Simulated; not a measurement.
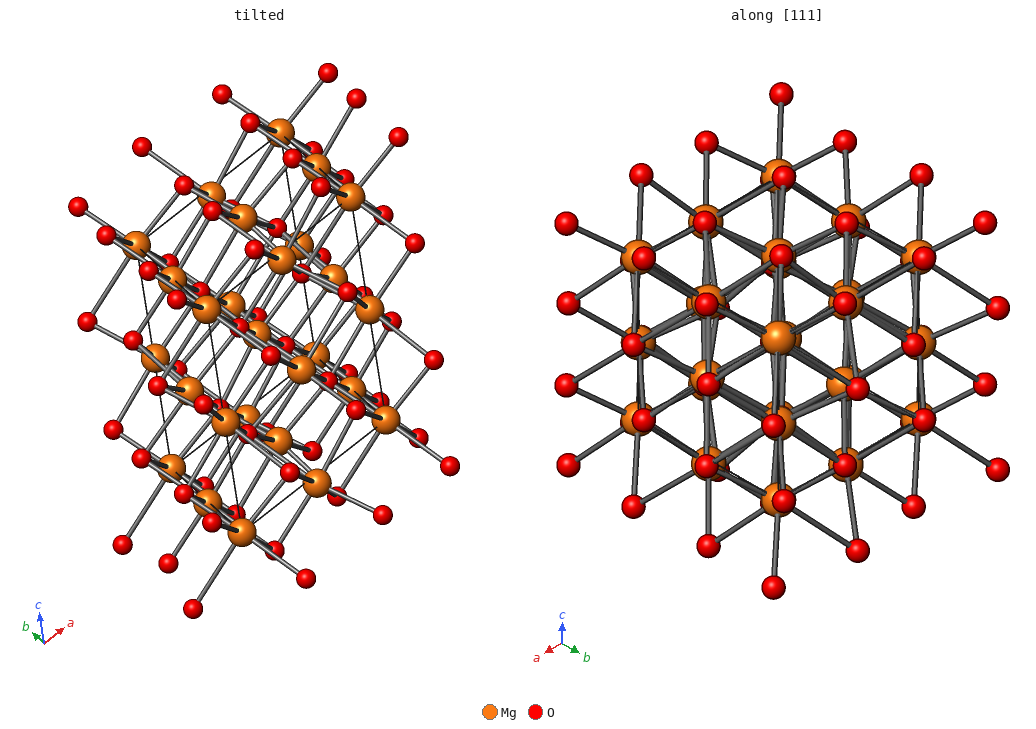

The image is a ball-and-stick drawing of a crystal, viewed slightly off an axis and along [111]. The edges of the unit cell are marked. A few atoms beyond the faces are included.

- Composition: MgO.
- The cell has no symmetry but its translations (space group P1).
- It is a distorted form of a face-centred cubic structure, space group Fm-3m (No. 225) within 0.45 Å: rock salt (NaCl type).
- It has 16 atoms to the cell (8 Mg, 8 O).
- Each Mg has six O in a distorted octahedral arrangement. Around each O lie six Mg in a distorted octahedral arrangement.
- The bonds build a three-dimensional framework.

It derives from a measured structure from the Crystallography Open Database. The cell is a frame of a molecular-dynamics run on it. A calculation with the program used it as input.

At this level of theory the cell isn't at rest (force components up to 1.9 eV/Å), so its distances can differ from those at equilibrium, the more so the softer the solid.
